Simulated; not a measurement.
**SnO2: 8 runs along one coordinate**

System: SnO2 (6 atoms in the cell).
Method: DFT PBE, scalar-relativistic, plane waves, PAW, no spin polarisation.

The 8 runs differ only in the geometry, by a strain of the cell at fixed fractional positions. Against run 5, the strain is εxx = −0.02 η, εxy = η and εyy = −0.02 η. The structure derives from a Materials Project entry.

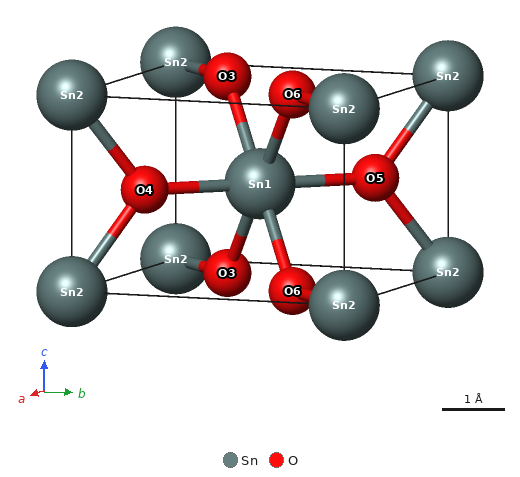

Figure 1. The structure of run 5 (ball-and-stick view of the cell of the calculation, seen slightly off an axis; atoms are numbered from 1 in the order of the input).

## Input of run 5
```yaml
crystal:
  lattice:
    - [4.8265176357, 0.0904972057, 0.0]
    - [0.0905318926, 4.8283676035, 0.0]
    - [0.0, 0.0, 3.2381666599]
  atoms:
    - { symbol: Sn, position: [0.5, 0.5, 0.5] }
    - { symbol: Sn, position: [0.0, 0.0, 0.0] }
    - { symbol: O, position: [0.3064962475, 0.3066616298, 0.0] }
    - { symbol: O, position: [0.8064962475, 0.1933383702, 0.5] }
    - { symbol: O, position: [0.1935037525, 0.8066616298, 0.5] }
    - { symbol: O, position: [0.6935037525, 0.6933383702, 0.0] }
basis:
  ecutwfc: 420
kpoints:
  mp_grid: { grid: [6, 6, 8] }
hamiltonian:
  xc: pbe
scf:
  occupations: { method: gaussian, width: 0.05 }
output:
  forces: true
  stress: true
  eigenvalues: true
```

Command:
```bash
dft run input.yaml --threads 1 --pin off --max-ram 2560MiB --backend cpu --events-out ev --progress --plain --runs-dir out
```

Run 2 differs from it as follows:
```diff
-    - [4.8265176357, 0.0904972057, 0.0]
-    - [0.0905318926, 4.8283676035, 0.0]
+    - [4.8265176357, -0.1206629409, 0.0]
+    - [-0.1207091901, 4.8283676035, 0.0]
```

## Results, with one run withheld

```csv
run,strain parameter η (%),"free energy per atom, from the lowest run given (meV)",pressure (GPa),gap on the mesh (eV)
1,−6.8774,69.98,2.36,0.67
2,−4.3765,?,?,?
3,−1.2504,0.00,0.04,0.68
4,−0.6252,3.29,0.15,0.68
5,0.0000,8.81,0.33,0.68
6,1.2504,26.44,0.91,0.67
7,1.8757,38.66,1.32,0.67
8,2.5009,53.14,1.80,0.67
```

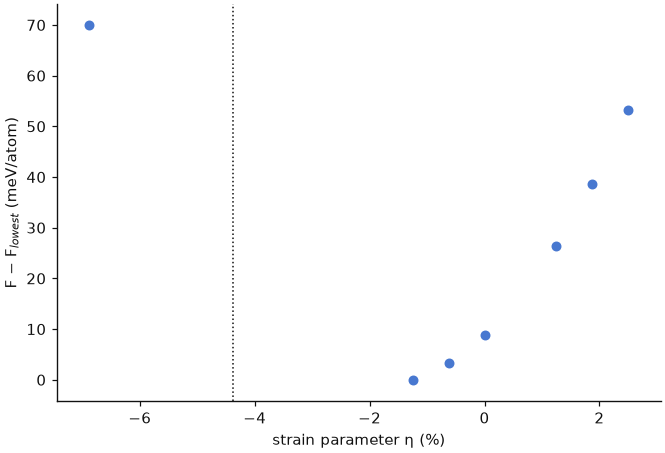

Figure 2. Free energy per atom of the runs given; the dotted line marks run 2.

Estimate the energy of run 2 from the others.

A cubic polynomial in the coordinate, fitted to the 7 runs given, misses them by at most 0.03 meV per atom. With x = η + 0.4466, it reads F = 4.6254 + 8.0203 x + 2.8509 x² + 0.0036372 x³ (meV per atom). At run 2 it gives 16.92 meV per atom, and the run itself gives 16.49. The fit has its minimum at η = −1.8570 %.

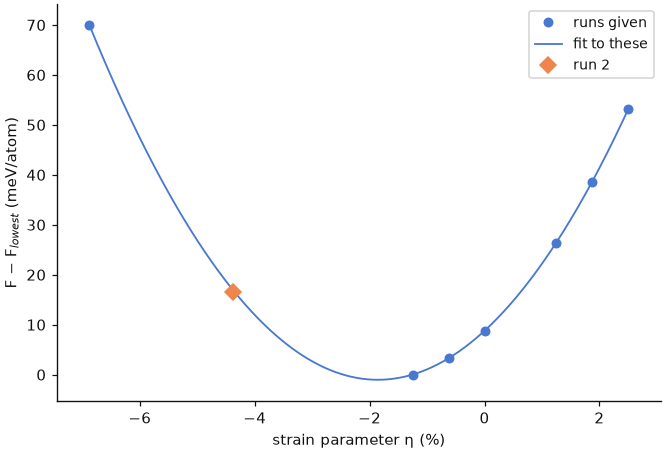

Figure 3. The fit and the withheld run.

## Output, shortened to warnings, some set-up lines, iterations and results (run 2)
```
Basis set: ecut = 420 eV, 1479 PW (Γ), exchange–correlation on 72×72×48 points (8 copies of the dense FFT grid, shifted against one another)
Symmetry: 4 space group operations
k-points: 100 of 288
Initial density: superposition of atomic densities (neutral atoms: chi_scale 0, normalization atom), corrected by the library's trained network
[...]
SCF iter   1: F=—  HF=-14317.861766 eV  |F-HF|=—  |Δ(HF+E_count)|=         —  Δρ=1.29e-3  dr2=8.08e-4  ethr=1.77e-3  ⟨swp⟩=6.0  Hψ=14103  notcnv=0  defer=5
SCF iter   2: F=—  HF=-14317.863476 eV  |F-HF|=—  |Δ(HF+E_count)|=   1.71e-3  Δρ=6.65e-4  dr2=1.73e-4  ethr=1.55e-6  ⟨swp⟩=2.1  Hψ=6545  notcnv=0  defer=19
SCF iter   3: F=—  HF=-14317.863735 eV  |F-HF|=—  |Δ(HF+E_count)|=   2.58e-4  Δρ=2.91e-4  dr2=5.64e-5  ethr=3.33e-7  ⟨swp⟩=2.1  Hψ=4373  notcnv=0
SCF iter   4: F=—  HF=-14317.863718 eV  |F-HF|=—  |Δ(HF+E_count)|=   1.67e-5  Δρ=9.89e-5  dr2=6.81e-6  ethr=1.09e-7  ⟨swp⟩=2.0  Hψ=4147  notcnv=0
SCF iter   5: F=—  HF=-14317.863719 eV  |F-HF|=—  |Δ(HF+E_count)|=   5.45e-7  Δρ=4.33e-5  dr2=1.07e-6  ethr=1.31e-8  ⟨swp⟩=2.0  Hψ=4461  notcnv=0
SCF iter   6: F=-14317.863720 eV  HF=-14317.863719 eV  |F-HF|=1.55e-7  |Δ(HF+E_count)|=   8.23e-7  Δρ=1.25e-5  dr2=8.86e-8  ethr=1.92e-10  ⟨swp⟩=6.9  Hψ=14956  notcnv=0
SCF 1 converged in 6 iterations: F = -14317.863720 eV  dr2 = 8.86e-8
SCF converged after 6 iterations
Free energy (F): -14317.863720 eV
Harris-Foulkes:  -14317.863719 eV  (|F-HF|=1.55e-7)
Internal energy: -14317.863720 eV  (E = F + TS)
E sigma→0 (E₀):  -14317.863720 eV
Fermi energy:    9.087187 eV
--- Per-component energies (eV) ---
  E_band       = -154.609508
  E_kinetic    = 1078.241430
  E_local      = -2967.407814  (includes V_loc(G=0)·N_el)
  E_nonlocal   = 133.895759
  E_hartree    = 1525.829616
  E_xc         = -1053.296507
  E_vxc        = -561.728362  (∫ρ·V_xc dr)
  E_paw        = -8928.391182  (= ΣΔE_a)
  E_vpaw       = -889.292288  (= ΣTr[D̂ρ^β])
  E_aug_tail   = 0.009889  (compensation charges beyond the density's cutoff)
  E_ewald      = -4106.744910
  E_smearing   = -0.000000  (= −TS)
  E_closure    = 0.000000  (closes the sum)
  Σ components = -14317.863720   (vs F -14317.863720, Δ=0.00e0)
--- Forces (eV/Å), atoms counted from 1 ---
  atom   1  Sn     0.00000000     0.00000000     0.00000000
  atom   2  Sn     0.00000000     0.00000000     0.00000000
  atom   3  O      0.11134768     0.11147723     0.00000000
  atom   4  O     -0.04249306     0.04298902     0.00000000
  atom   5  O      0.04249306    -0.04298902     0.00000000
  atom   6  O     -0.11134768    -0.11147723     0.00000000
  max |Σ_I F_I| component: 0.00e0 eV/Å
--- Stress (GPa, compression-positive) ---
        0.680226       8.976743       0.000000
        8.976743       0.656983       0.000000
        0.000000       0.000000       0.415470
  P = ⅓ Tr σ = 0.5842 GPa (5.842 kbar)
```

Timing: 8 timed runs behind this (PBE single point; inputs of 6 atoms) needed 13 to 15 s of wall time each (median 14 s), on one thread of Arm Neoverse V2. The hosts were shared with other jobs. The program was a development build.
